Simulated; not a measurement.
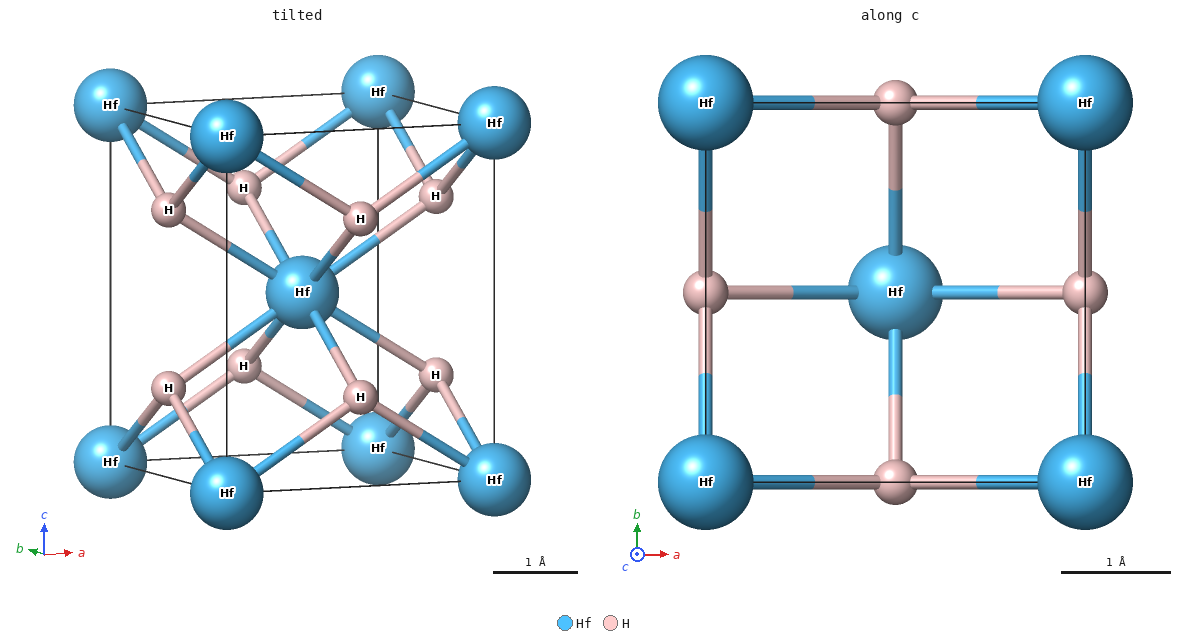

A ball-and-stick rendering, viewed slightly off an axis and along the c axis. The conventional unit cell is outlined; an atom on or near a face, edge or corner is repeated at each equivalent position. Cell: a = 3.49 Å, b = 3.49 Å, c = 4.30 Å, α = 90.00°, β = 90.00°, γ = 90.00°.

It goes back to a structure as deposited in the Crystallography Open Database. Earlier steps of the study may have refined or changed the cell and positions. The program was used for an electronic-structure calculation on it.

> Describe the crystal.

It has the composition HfH2. The structure has I4/mmm (No. 139) symmetry and a body-centred tetragonal lattice. Atoms per cell: 6 (2 Hf, 4 H). Hf is linked to eight H in a distorted cubic arrangement at about 2.1 Å. Around each H lie four Hf in a distorted tetrahedral arrangement at about 2.1 Å. Some metal-metal contacts may not be counted. The bonds build a three-dimensional framework.

All computed values are from DFT PBE, scalar-relativistic, plane waves, PAW. Settings: E_cut = 420 eV, k-points about 0.14 Å⁻¹ apart, Gaussian smearing of 0.1 eV, no spin polarisation.

> How large a gap does the method give, if there is one?

No gap: in this calculation bands cross the Fermi level.

> What net charge does each kind of atom have (Bader)?

Hf +1.50 e; H -0.75 e.

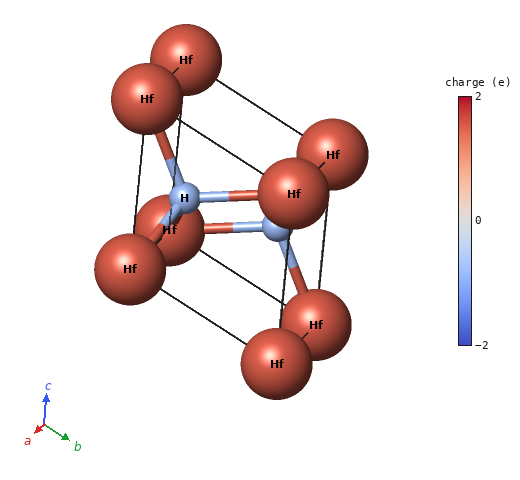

The atoms coloured by those charges. The run's cell of 3 atoms is drawn, so axes and origin can differ from the first picture.

> Is the structure relaxed at this level of theory?

Yes. All forces vanish to within 0.01 eV/Å. The pressure is 0.0 GPa, close to zero.

The PBE single point behind this (3 atoms in its input) took 51 s of wall time on one thread of Intel Xeon Platinum 8259CL (Skylake/Cascade Lake), with a peak memory of 0.6 GiB. Command: `dft run input.yaml --threads 1 --pin off --max-ram 2560MiB --backend cpu --events-out ev --progress --plain --runs-dir out`. The host was shared, so the time is rough. The program was a development build.
